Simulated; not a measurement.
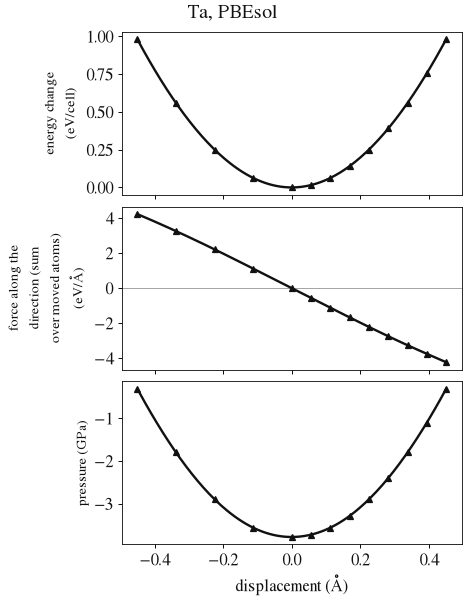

The plot gives the computed energy change, force along the direction (sum over moved atoms) and pressure against displacement for Ta, space group Im-3m (No. 229).

Structure:
```yaml
crystal:
  lattice:
    - [-3.30256, -3.30256, 3.30256]
    - [-3.30256, 3.30256, -3.30256]
    - [3.30256, -3.30256, -3.30256]
  atoms:
    - { symbol: Ta, position: [0.50000, 0.50000, 0.50000] }
    - { symbol: Ta, position: [0.00000, 0.50000, 0.50000] }
    - { symbol: Ta, position: [0.50000, 0.00000, 0.50000] }
    - { symbol: Ta, position: [0.00000, 0.00000, 0.50000] }
    - { symbol: Ta, position: [0.50000, 0.50000, 0.00000] }
    - { symbol: Ta, position: [0.00000, 0.50000, 0.00000] }
    - { symbol: Ta, position: [0.50000, 0.00000, 0.00000] }
    - { symbol: Ta, position: [0.00000, 0.00000, 0.00000] }
```

How it was computed, with an electronic-structure code: one atom of a crystal moved along a line, all else fixed, by plane-wave density functional theory with PAW datasets, free energies less that of the undisturbed cell, pressure positive in compression; scalar-relativistic. Level: PBEsol, no spin polarisation.

- wave cutoff: 420 eV
- k mesh: 10×10×10
- occupations: Gaussian
- smearing width: 0.15 eV
- k shift: (0, 0, 0) (mesh steps)
- start: as given
- moved atom: 1
- direction: (0, 0, 1) (Cartesian unit vector)

The points at displacement −0.3375, −0.1125, 0.225 and 0.45 follow from computed ones by symmetry.

Is the starting structure at a minimum along this coordinate?

Yes: the energy rises on both sides of the starting structure, which is therefore a minimum along this path.

How does the force along the direction (sum over moved atoms) vary with displacement?

It falls from 4.23 eV/Å at displacement −0.4500 Å to −4.23 eV/Å at 0.4500 Å, and changes sign near 0.00 Å.

Keep in mind: reference crystal is not relaxed.

Cost: 9 of the runs behind this (PBEsol single point; inputs of 8 atoms) took 21 to 30 s of wall time each (median 22 s), on 2 threads of Intel Xeon Platinum 8488C (Sapphire Rapids) or Intel Xeon at 2.7 GHz. Launch command: `dft run input.yaml --threads 2 --pin off --max-ram 5120MiB --backend cpu --events-out ev --progress --plain --runs-dir out`. The hosts were shared, and the program was a development build.
